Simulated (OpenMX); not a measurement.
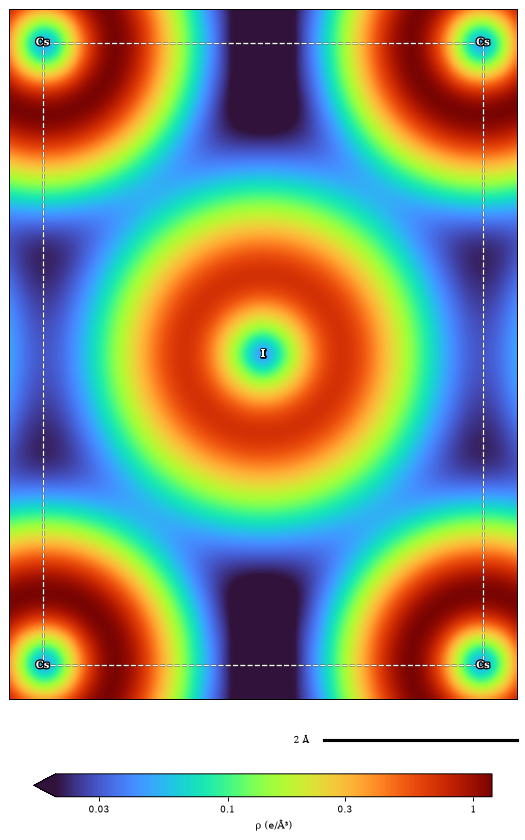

Figure 1: CsI. Valence electron density on the (101̄) plane of the conventional cell.

Space group Pm-3m; spin-polarised.

All numbers below come from OpenMX Kohn-Sham DFT of a periodic cell, PBE with D4, OpenMX 2013 PBE set in OpenMX 3.8.5.

The density is the valence pseudo-density of a pseudopotential calculation; it isn't the true density close to the nuclei.

```
Cs I
1.0
     4.56670    0.00000    0.00000
     0.00000    4.56670    0.00000
     0.00000    0.00000    4.56670
Cs I
1 1
Direct
  0.00000 0.00000 0.00000
  0.50000 0.50000 0.50000
```

**Describe what can be read from this map.**

Atoms in the plane: Cs and I.
Cs–I (3.95 Å): ρ at the midpoint is about 0.05 e/Å³.
Between the atoms the lowest density in this plane is 0.01 e/Å³.

**Does the calculation give a band gap?**

It is gapped, with a Kohn–Sham gap of 4.0 eV on the k-point mesh (the band edges may lie off the mesh, which would make the gap smaller).

Timing: the OpenMX run behind this (2 atoms in its input) took 3.6 min (wall time) on one thread of Arm Neoverse V2. The host was shared, so the time is rough.
